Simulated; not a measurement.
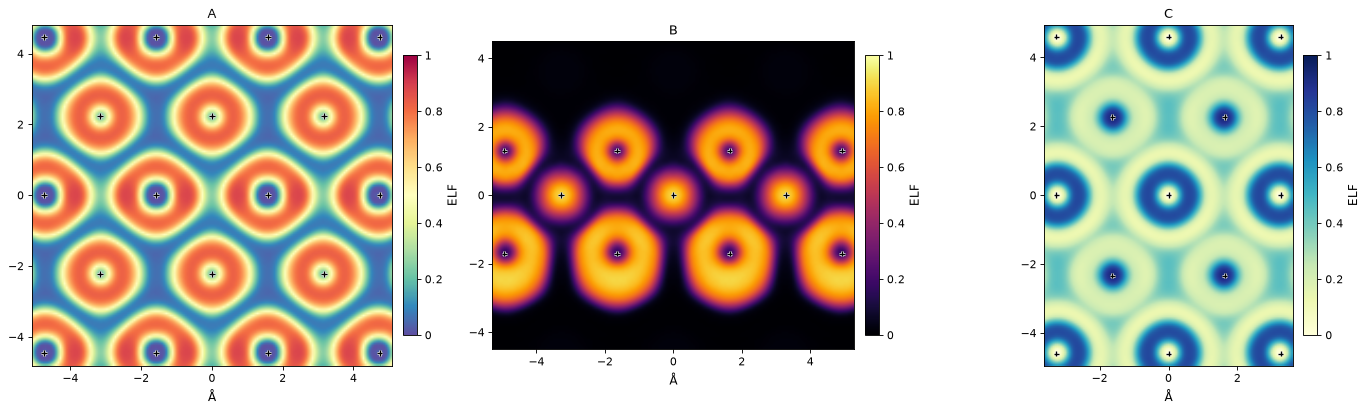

The ELF of 3 systems, each on a plane through atoms (crosses mark nuclei in the plane).

The calculation used an electronic-structure code, DFT r2SCAN, scalar-relativistic, plane waves, PAW.

System 1: ZrCu, the (011̄) plane of the conventional cell. Space group P4mm; started from the CsCl prototype, which need not be the ambient phase; changed on purpose from its base cell (atom 1 (Zr) moved 0.05 A along x); computed without spin polarisation.

```
CELL_PARAMETERS angstrom
0.00000 3.25403 0.00000
0.00000 0.00000 3.25403
3.25403 0.00000 0.00000
ATOMIC_POSITIONS crystal
Zr 0.00000 0.00000 0.01537
Cu 0.50000 0.50000 0.50000
```

System 2: FeClO, the (010) plane of the cell of the magnetic structure. Space group Pmmn; started from the FeClO prototype; spin-polarised.

```cif
data_structure
_symmetry_space_group_name_H-M 'P 1'
_symmetry_Int_Tables_number 1
_cell_length_a 3.2905
_cell_length_b 3.7704
_cell_length_c 8.3008
_cell_angle_alpha 90.000
_cell_angle_beta 90.000
_cell_angle_gamma 90.000
_cell_volume 102.98
loop_
_atom_site_label
_atom_site_type_symbol
_atom_site_fract_x
_atom_site_fract_y
_atom_site_fract_z
_atom_site_occupancy
Fe1 Fe 0.50000 0.00000 0.11245 1
Fe2 Fe 0.00000 0.50000 0.88755 1
Cl1 Cl 0.00000 0.00000 0.31841 1
Cl2 Cl 0.50000 0.50000 0.68159 1
O1 O 0.00000 0.00000 0.95586 1
O2 O 0.50000 0.50000 0.04414 1
```

System 3: LaO, the (011̄) plane of the conventional cell. Space group Pm-3m; started from the CsCl prototype, which need not be the ambient phase; computed without spin polarisation.

```yaml
crystal:
  lattice:
    - [3.16011, 0.00000, 0.00000]
    - [0.00000, 3.16011, 0.00000]
    - [0.00000, 0.00000, 3.16011]
  atoms:
    - { symbol: La, position: [0.00000, 0.00000, 0.00000] }
    - { symbol: O, position: [0.50000, 0.50000, 0.50000] }
```

Match each panel to its system.

Panel A is system 3, LaO: the plane holds La and O. La–O (2.74 Å): the ELF is about 0.10 at the midpoint: no shared electron pair shows on this line. Panel B is system 2, FeClO: the plane holds Fe, Cl and O. Fe–Cl (2.37 Å): the ELF peaks at about 0.85 in the valence shell of Cl, 0.8 Å from its nucleus, and is about 0.45 at the midpoint. Panel C is system 1, ZrCu: the plane holds Zr and Cu. Zr–Cu (2.79 Å): the ELF is about 0.20 at the midpoint (no localised pair shows between them).

Cost: 3 timed runs behind this (inputs of 2 to 6 atoms) took 3 s to 2.4 min of wall time each, on 2 to 4 threads of Arm Neoverse V2. Launch command of the longest: `dft run input.yaml --threads 4 --pin off --max-ram 7168MiB --backend cpu --events-out ev --progress --plain --runs-dir out`. The hosts were shared, and the program was a development build.
